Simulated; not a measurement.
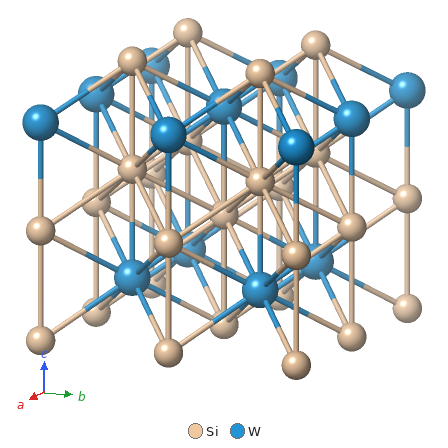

System: Ti on a slab of content Si₂W. The picture shows the clean slab (repeated in the plane, vacuum cut away).

Starting cell:
```yaml
crystal:
  lattice:
    - [3.20250, 0.00000, 0.00000]
    - [0.00000, 3.20250, 0.00000]
    - [0.00000, 0.00000, 23.49490]
  atoms:
    - { symbol: Si, position: [0.00000, 0.00000, 0.36178] }
    - { symbol: W, position: [0.50000, 0.50000, 0.41684] }
    - { symbol: Si, position: [0.00000, 0.00000, 0.47189] }
    - { symbol: Si, position: [0.50000, 0.50000, 0.52567] }
    - { symbol: W, position: [0.00000, 0.00000, 0.58039] }
    - { symbol: Si, position: [0.50000, 0.50000, 0.63389] }
```

Computed with an electronic-structure code: adsorption at several starting sites on a slab cut from the named crystal, one adsorbate a surface cell, the lower planes held, the adsorption energy counts from the clean slab and the free, spin-polarised adsorbate, negative where bound, plane waves with PAW datasets, Γ-centred k mesh. Level: PBEsol, collinear spin.

```csv
setting,value
crystal formula,Si2W
crystal space group number,139
Miller index h,0
Miller index k,0
Miller index l,1
top plane,Si
bottom plane,Si
planes,6
surface cell,"(1, 1)"
slab thickness as cut,6.49 Å
vacuum,17 Å
surface area,10.26 Å²
wave cutoff,420 eV
k mesh,9×9×1
occupations,Gaussian
smearing width,0.1 eV
boundary,dipole corrected
adsorbate,Ti
```

Sites are named by a rule of distances and placed in fractions of the cell vectors a and b; the slab's top layers relax too; key: 1 = top site at (0.50, 0.50); 2 = bridge site at (0.00, 0.50); 3 = hollow over site at (0.00, 0.00).

Predict the adsorption energy of each starting site.

Among these starts the lowest is no. 3, at −5.942 eV; the next, no. 2, is 0.498 eV higher.

| starting site | adsorption energy (eV) | height over highest slab atom (Å) | dipole change (e Å) |
| --- | --- | --- | --- |
| no. 1 | −4.356 | 2.453 | 0.040 |
| no. 2 | −5.444 | 1.829 | 0.036 |
| no. 3 | −5.942 | 1.409 | 0.036 |

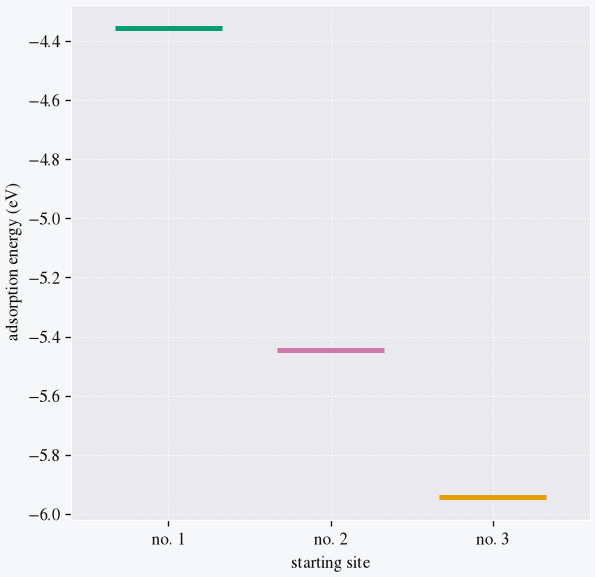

Note: xc potential rough in thin density.

Run times: 4 timed runs behind this (PBEsol relaxation; inputs of 6 to 7 atoms) took 24 s to 9.7 min of wall time each, on one thread of Intel Xeon 6975P-C (Granite Rapids) or Intel Xeon Platinum 8175M (Skylake/Cascade Lake). Launch command: `dft run input.yaml --threads 1 --pin off --max-ram 2560MiB --backend cpu --events-out ev --progress --plain --runs-dir out`. The hosts were shared, and the program was a development build.
